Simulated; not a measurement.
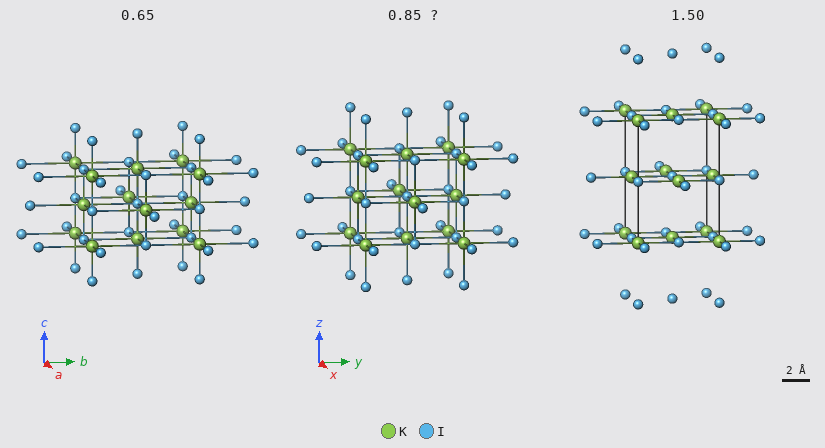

Energy scan for crystalline KI (Fm-3m), in which the ratio of the cell's length along z to its lengths across, counted as 1 for the reference, is changed at fixed volume (a tetragonal or Bain path), with the atoms kept at their fractional coordinates. x, y and z are the Cartesian axes of the input. A ball-and-stick model of the conventional cell (4 times the calculation's cell), seen along the a axis, with a slight tilt. Lengths and directions refer to the drawn axes.

Method: DFT LDA, scalar-relativistic, plane waves, PAW. (plane-wave cutoff 420 eV; k-point mesh 6 × 6 × 6; occupations gaussian; smearing width 0.05 eV; no spin polarisation). Energies (free energies at the smearing named) are counted from the cell as listed in its source, which wasn't relaxed.

```csv
axial ratio over its reference value,E − E(ref) (meV/atom)
0.650,903
0.707,477
0.780,194
0.850,?
0.920,15
0.960,3
1.000,0
1.050,4
1.100,15
1.200,51
1.300,102
1.414,178
1.500,249
```

Fill in the missing row.

A straight line between the two neighbours gives 105 meV/atom. A cubic through the four nearest rows (0.707, 0.780, 0.920, 0.960) gives, with Lagrange weights, (−0.1370)(477) + (0.5986)(194) + (0.9231)(15) + (−0.3847)(3) = 63 meV/atom. The calculation gives 68 meV/atom, so the cubic is 5 meV/atom too low and the straight line 37 meV/atom too high, as the curve bends upwards here.

The whole profile:

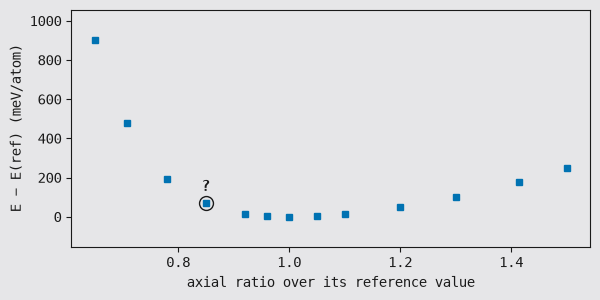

Cost: 13 of the runs behind this (LDA single point; inputs of 2 atoms) needed 3.1 to 5.4 s of wall time each (median 5 s), on one thread (processor not recorded). Launch command: `dft run input.yaml --threads 1 --pin off --max-ram 1228MiB --backend cpu --events-out ev --progress --plain --runs-dir out`. The program was a development build.
